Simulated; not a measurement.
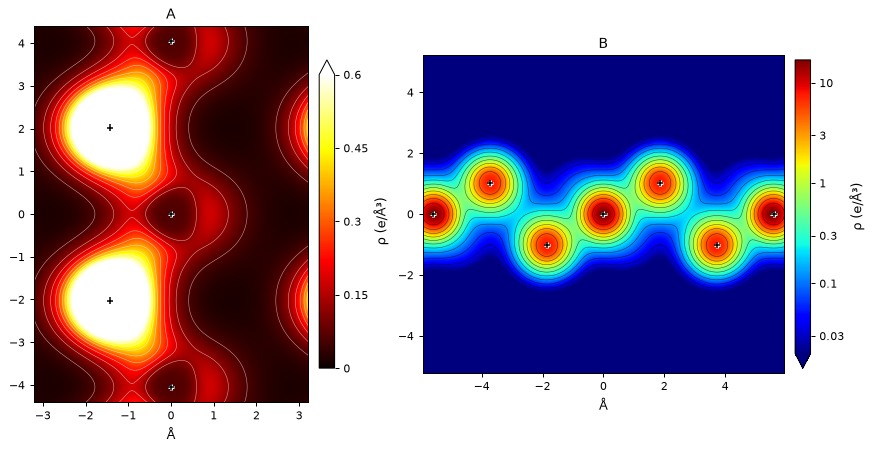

The valence electron density of 2 systems, each on a plane through atoms (crosses mark nuclei in the plane).

Method: DFT PBE, scalar-relativistic, plane waves, PAW.

System 1: SnO2 (slab), the (110) plane of the calculation cell, a cut from vacuum to vacuum. 

```xyz
3
Lattice="3.2275 0.0000 0.0000 -1.6137 2.7951 0.0000 0.0000 0.0000 28.2290" Properties=species:S:1:pos:R:3 pbc="T T T"
Sn    0.0000    1.8634    9.0000
O     1.6138    0.9317   10.0117
O     0.0000    0.0000    7.9882
```

System 2: AlAs, the (101) plane of the conventional cell. Space group F-43m; a structure from a database of computed crystals, not necessarily the ambient phase.

```
Al As
1.0
     5.72791    0.00000    0.00000
     0.00000    0.00000   -5.72791
     0.00000    5.72791    0.00000
Al As
4 4
Direct
  0.50000 0.50000 0.00000
  0.00000 0.50000 0.50000
  0.00000 0.00000 0.00000
  0.50000 0.00000 0.50000
  0.75000 0.75000 0.25000
  0.25000 0.75000 0.75000
  0.25000 0.25000 0.25000
  0.75000 0.25000 0.75000
```

### Match each panel to its system.

Panel A is system 2, AlAs: the plane holds Al and As. Al–As (2.48 Å): the density is about 0.46 e/Å³ at the midpoint. Panel B is system 1, SnO2: the plane holds Sn and O. Sn–O (2.12 Å): the density is about 0.6 e/Å³ at the midpoint.

Timing: of two timed runs behind this (PBE cell relaxation; inputs of 2 to 3 atoms), the shorter took 2 s of wall time and the longer 3.1 s, on 4 threads of Arm Neoverse V2 or Intel Xeon 6975P-C (Granite Rapids). Launch command of the longer: `dft run input.yaml --threads 4 --pin off --max-ram 11264MiB --backend cpu --events-out ev --progress --plain --runs-dir out`. The hosts were shared, and the program was a development build.
